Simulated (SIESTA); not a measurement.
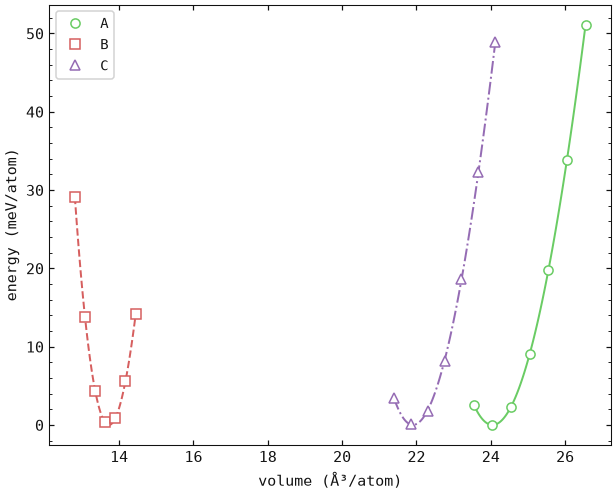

The plot gives the computed energy against volume, with one curve for each compound, for BAs, HgS and ZnSe (all in space group F-43m (No. 216)). The labels are replaced by letters.

How it was computed, with SIESTA 5.4.2: DFT in numerical atomic orbitals with pseudopotentials, non-collinear spins; energies at scaled volumes of the given cell, shape and fractions fixed, counted from the fit's minimum, third-order Birch-Murnaghan fit. Level: LDA, spin-orbit coupling, noncollinear.

- occupations: Fermi–Dirac
- smearing width: 0.05 eV
- potentials: PseudoDojo 0.4 standard NC

Which letter stands for which compound?

A: HgS; B: BAs; C: ZnSe.

Limits of the calculation: potentials made for another functional; short basis over semicore shells (HgS, ZnSe); valence orbitals made in semicore potential (HgS, ZnSe).

Cost: 3 timed runs behind this (LDA equation of state with spin-orbit coupling; inputs of 2 atoms) needed 7.1 to 13 min of wall time each, on one thread of Arm Neoverse V1 or Intel Xeon at 2.5 GHz (Skylake/Cascade Lake). The hosts were shared with other jobs.
